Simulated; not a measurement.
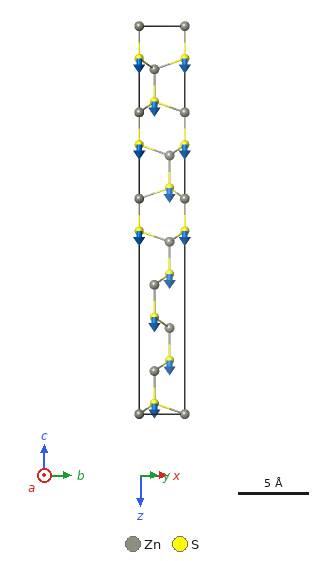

Energy scan for crystalline ZnS (R3m), in which the whole S sublattice is shifted rigidly, along Cartesian [0 0 1], all else fixed. The picture shows the reference cell. The blue arrows give the direction of positive displacement. A ball-and-stick model of the conventional cell (3 times the calculation's cell), seen along the a axis. Lengths and directions refer to the drawn axes.

These are results of DFT r2SCAN, scalar-relativistic, plane waves, PAW, not measurements. Set-up: plane-wave cutoff 500 eV; k-point mesh 6 × 6 × 6; occupations gaussian; smearing width 0.05 eV; no spin polarisation. Energies (free energies at the smearing named) are counted from the relaxed crystal.

Input file:
```yaml
crystal:
  lattice:
    - [1.9036300238, 1.0990613067, 9.3541347981]
    - [-1.9036300238, 1.0990613067, 9.3541347981]
    - [0.0, -2.1981226134, 9.3541347981]
  atoms:
    - { symbol: Zn, position: [0.9999789175, 0.9999789175, 0.9999789175] }
    - { symbol: Zn, position: [0.2222813884, 0.2222813884, 0.2222813884] }
    - { symbol: Zn, position: [0.4445836769, 0.4445836769, 0.4445836769] }
    - { symbol: S, position: [0.0832619666, 0.0832619666, 0.0832619666] }
    - { symbol: S, position: [0.5278285134, 0.5278285134, 0.5278285134] }
    - { symbol: S, position: [0.3053915373, 0.3053915373, 0.3053915373] }
basis:
  ecutwfc: 500
kpoints:
  mp_grid: { grid: [6, 6, 6] }
hamiltonian:
  xc: r2scan
scf:
  occupations: { method: gaussian, width: 0.05 }
output:
  forces: true
  stress: true
  eigenvalues: true
  write_density: true
  write_potential: true
  elf: true
  volumetric_format: npy
```

Run as
```bash
dft run input.yaml --threads 1 --pin off --max-ram 2560MiB --backend cpu --events-out ev --progress --plain --runs-dir out
```

What energies does the calculation give (the displacement: −0.1000, −0.0750, −0.0500, −0.0250, 0.0000, 0.0250, 0.0500, 0.0750, 0.0875, 0.1000 Å)?

| displacement (Å) | ΔE (meV/cell) |
| --- | --- |
| −0.1000 | 103.3 |
| −0.0750 | 56.0 |
| −0.0500 | 24.0 |
| −0.0250 | 5.8 |
| 0.0000 | 0.0 |
| 0.0250 | 5.2 |
| 0.0500 | 20.1 |
| 0.0750 | 43.6 |
| 0.0875 | 58.3 |
| 0.1000 | 74.7 |

The lowest computed point lies at the displacement 0.00 Å (0.0 meV/cell). The end points stand at 103.3 meV/cell (−0.10 Å) and 74.7 meV/cell (0.10 Å). A fit over the points gives a curvature at zero of about 18 eV/Å² per cell. The well is lopsided: at ±0.1000 Å the energy is 1.4 times higher on the negative side. At the highest point the shortest interatomic distance is 2.23 Å, against 2.33 Å in the reference. The distortion keeps the space group R3m.

As a plot:

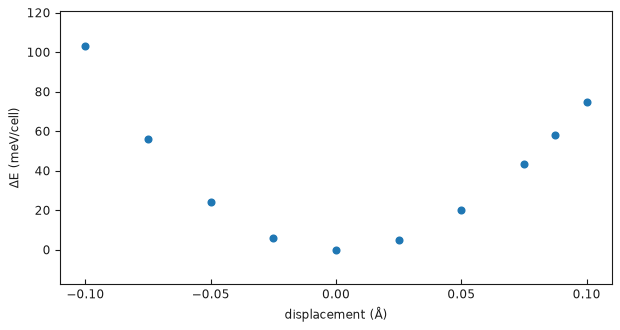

Time and hardware: 9 of the runs behind this (r2SCAN single point; inputs of 6 atoms) took 32 to 44 s of wall time each (median 32 s), on one thread of Arm Neoverse V1. The hosts were shared, and the program was a development build.
